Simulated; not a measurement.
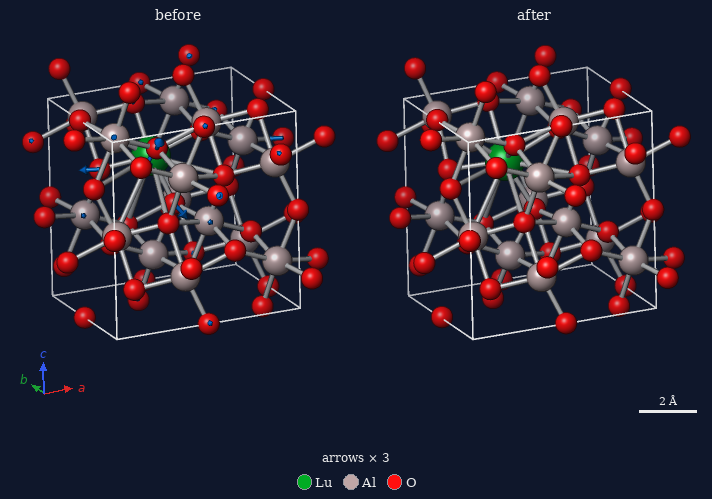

The structure of a defect cell of composition LuAl15O24 before (left) and after (right) a relaxation, at one scale. The blue arrows give the displacements, 3 times their true length.

A ball-and-stick model of the cell of the calculation (origin shifted), seen slightly off an axis.

The calculation used an electronic-structure code, DFT PBEsol, scalar-relativistic, plane waves, PAW. (plane-wave cutoff 420 eV; k-point mesh 2 × 2 × 2; occupations gaussian; smearing width 0.02 eV; mesh shifted by (0.5, 0.5, 0.5); no spin polarisation; atoms relaxed in a fixed cell; force threshold 0.03 eV/Å; at most 40 steps)

### Describe what moved and what it gained.

After 5 geometry steps the energy has fallen by 3.609 eV per cell of the calculation. Largest force component: 6.9 eV/Å at the start, 0.013 eV/Å at the end. The largest moves, 0.26 Å, are those of O atoms. Largest moves by element: O 0.26 Å, Lu 0.23 Å, Al 0.07 Å. The cell stays as it was. Some distances before and after: Lu–O 3.438 → 3.187 Å, Lu–O 1.974 → 2.224 Å, Al–Lu 2.657 → 2.868 Å, Lu–O 1.861 → 2.028 Å. Among the angles between lasting bonds that change: O–Lu–O 164.2° → 151.6°, Lu–O–Al 132.2° → 121.2°, Al–O–Al 132.2° → 142.9°.

Limits of the set-up: the periodic images lie only 7.0 Å apart, so the values are limited by the cell's size.

Run time: the PBEsol relaxation behind this (40 atoms in its input) took 18 s (wall time) on 8 threads of Arm Neoverse V2, with a peak memory of 0.85 GiB. Launch command: `dft run input.yaml --threads 8 --pin off --max-ram 16384MiB --backend cpu --events-out ev --progress --plain --runs-dir out`. The host was shared, and the program was a development build.
